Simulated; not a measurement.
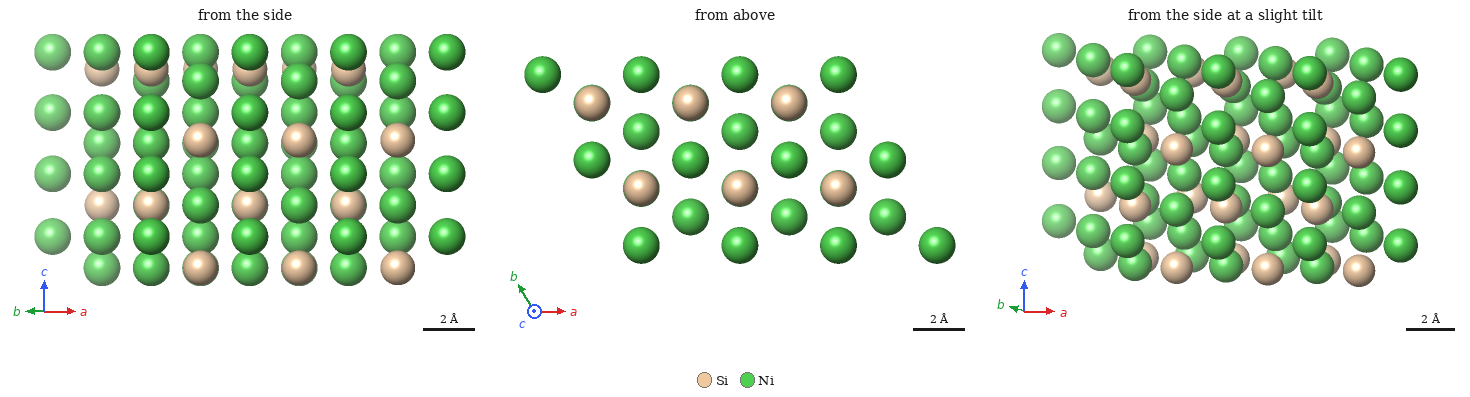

A spheres-only picture of a periodic slab, seen from the side, from above and from the side at a slight tilt. The surface normal points up in side views; the vacuum is left out. 3×2 cells are drawn in the plane, with atoms at the edges repeated.

The cell holds 4 Si, 8 Ni. The slab was cut from bulk SiNi2 (P6_3/mmc).

Question: What do the upper and lower surfaces expose?

Answer: The top face ends in Ni, the bottom face in Ni and Si. The faces differ, so the slab can carry a dipole.

Question: Give the thickness from the bottom atom to the top atom.

Answer: About 8 Å from the lowest to the highest atom.

Question: What facet is shown?

Answer: (0 0 1).

The calculation used DFT PBEsol, scalar-relativistic, plane waves, PAW, with a 420 eV plane-wave basis, a 9×9×1 sampling of the Brillouin zone, Gaussian smearing of 0.1 eV, no spin polarisation (a spin-restricted run, not always the ground state).

Question: Estimate the work function for the two faces.

Answer: 4.56 eV at the top and 4.61 eV at the bottom.

Starting structure: a structure based on an entry of the Crystallography Open Database, from which, or from its relaxed cell, a slab was cut. The atoms were relaxed in a fixed cell with DFT PBEsol, scalar-relativistic, plane waves, PAW, but for six held in place.

Some atoms or directions were held in place while the rest relaxed, and force components of up to 1.2 eV/Å remain.

Timing: a run of the PBEsol relaxation behind this (12 atoms in its input) needed 76 s (wall time) on 4 threads of Intel Xeon Platinum 8488C (Sapphire Rapids), with a peak memory of 1.1 GiB. Command: `dft run input.yaml --threads 4 --pin off --max-ram 10240MiB --backend cpu --events-out ev --progress --plain --runs-dir out`. The host was shared, and the program was a development build.
